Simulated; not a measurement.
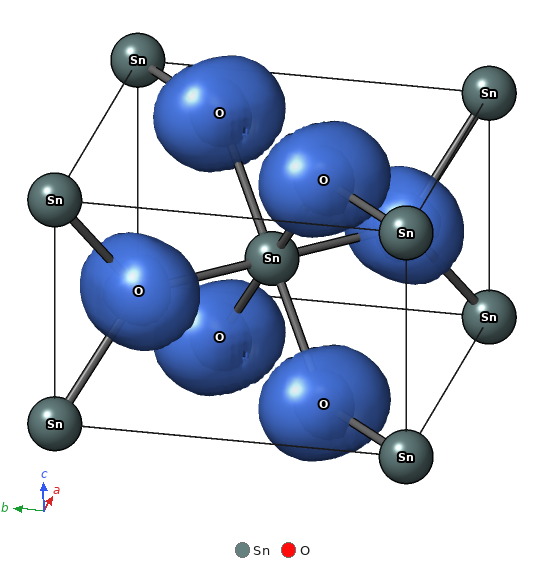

Figure. SnO2. Isosurface of the ELF at 0.75 (blue), seen at an oblique angle. Core shells and regions of very low density are left out. Sticks mark near contacts.

Space group P4₂/mnm; a structure from a database of computed crystals, not necessarily the ambient phase; changed on purpose from its base cell (all atoms moved at random, sigma 0.05 A a component; relaxed back).

The calculation used an electronic-structure code, DFT LDA, scalar-relativistic, plane waves, PAW.

In a PAW calculation such maps are meaningful between the atoms, not at the nuclei.

```cif
data_structure
_symmetry_space_group_name_H-M 'P 1'
_symmetry_Int_Tables_number 1
_cell_length_a 4.7232
_cell_length_b 4.7219
_cell_length_c 3.1905
_cell_angle_alpha 90.001
_cell_angle_beta 90.001
_cell_angle_gamma 89.998
_cell_volume 71.16
loop_
_atom_site_label
_atom_site_type_symbol
_atom_site_fract_x
_atom_site_fract_y
_atom_site_fract_z
_atom_site_occupancy
Sn1 Sn 0.50000 0.50000 0.50000 1
Sn2 Sn 0.00000 0.00000 0.00000 1
O1 O 0.30646 0.30572 0.00001 1
O2 O 0.80643 0.19423 0.50000 1
O3 O 0.19356 0.80573 0.50000 1
O4 O 0.69359 0.69422 0.00000 1
```

> What do the ELF domains correspond to?

The ELF exceeds this value in four regions wrapped around O (the valence shell of each), counted in one cell of 6 atoms. Regions shared between cells count once.

Values along some short contacts:
Sn–O (2.04 Å): the ELF peaks at about 0.80 in the valence shell of O, 0.6 Å from its nucleus, and is about 0.25 at the midpoint (no shared electron pair shows on this line).

Cost: the LDA cell relaxation behind this (6 atoms in its input) took 3 min (wall time) on one thread of AMD EPYC 7R13 (Zen 3), with a peak memory of 0.58 GiB. Command: `dft run input.yaml --threads 1 --pin off --max-ram 2560MiB --backend cpu --events-out ev --progress --plain --runs-dir out`. The host was shared with other jobs. The program was a development build.
